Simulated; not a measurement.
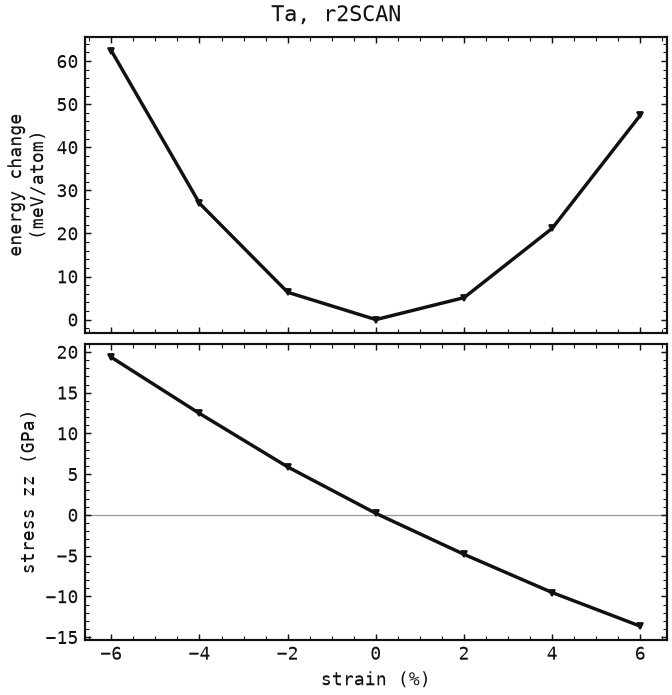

How it was computed, with an electronic-structure code: energy, stress and cell of a relaxed crystal along a series of strains, atoms and what the cell freedom names relaxed within the symmetry; stress is positive in compression; plane waves with PAW datasets, Γ-centred k mesh; energies extrapolated to zero smearing. Level: r2SCAN, no spin polarisation.

```csv
setting,value
wave cutoff,500 eV
k mesh,16×16×16
occupations,Gaussian
smearing width,0.1 eV
strain kind,stretch along c with a and b held
cell freedom,"cell held, only c stretched"
```

Cell as given: a = 3.305 Å, b = 3.305 Å, c = 3.305 Å, α = 90.00°, β = 90.00°, γ = 90.00°; 2 atoms.

Caption: Energy change and stress zz against strain for Ta, space group Im-3m (No. 229).

The energy rises on both sides of the starting structure, which is therefore the lowest of these points. The energy change is 62.42 meV/atom at strain −6 % and 47.47 meV/atom at 6 %; the lowest computed point is at strain 0 % (0.00 meV/atom). The stress zz falls from 19.34 GPa at strain −6 % to −13.66 GPa at 6 %, and changes sign near 0 %. The solid is metallic at every point.

Caveats: given cell holds a small stress on this mesh.

Time and hardware: 7 timed runs behind this (r2SCAN single point; inputs of 2 atoms) needed 23 to 73 s of wall time each (median 56 s), on one thread of AMD EPYC (Zen 3) or Intel Xeon Platinum 8259CL (Skylake/Cascade Lake). The hosts were shared, so the times are rough. The program was a development build.
